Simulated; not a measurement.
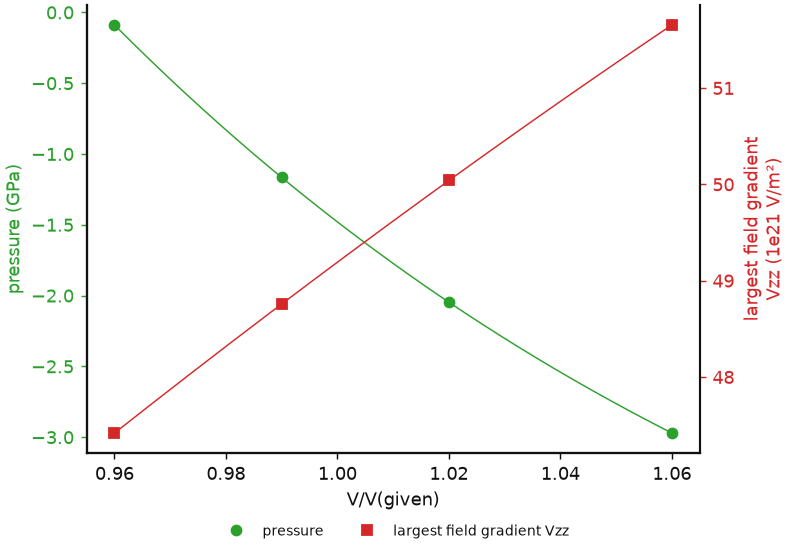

Method: periodic Kohn-Sham DFT of a crystal at fixed atoms, scaled to the stated factor times the given cell; pressure positive in compression. Level: LDA, no spin-orbit coupling.

- method: frozen-core PAW
- relativity: scalar
- k mesh: 8×8×8
- occupations: Fermi–Dirac
- smearing width: 0.02 eV
- wave cutoff: 420 eV
- PAW set: soft_2

Cell as given: a = 6.768 Å, b = 6.768 Å, c = 6.768 Å, α = 137.37°, β = 137.37°, γ = 61.87°; 4 atoms.

Pressure and largest field gradient Vzz against V/V(given) for HgI, space group I4/mmm (No. 139).

V(given) is 35.13 Å³/atom.

The pressure falls from −0.089 GPa at V/V(given) 0.96 to −2.971 GPa at 1.06. The largest field gradient Vzz rises from 47.418 1e21 V/m² at V/V(given) 0.96 to 51.654 1e21 V/m² at 1.06.

Caveats: PAW files made with PBE; field gradient without spin-orbit coupling on heavy atoms; no spin-orbit coupling on heavy atoms; the volumes run don't bracket the minimum of the energy, so any equilibrium value is extrapolated; the atomic fractions, and in a volume scan the shape, are frozen while scaling, which makes layered, chain and framework solids too stiff.

Time and hardware: 4 timed runs behind this (inputs of 4 atoms) needed 21 to 34 s of wall time each, on one thread of Arm Neoverse V1. Launch command: `dft run input.yaml --threads 1 --pin off --max-ram 4096MiB --backend cpu --events-out ev --progress --plain --runs-dir out`. The hosts were shared, and the program was a development build.
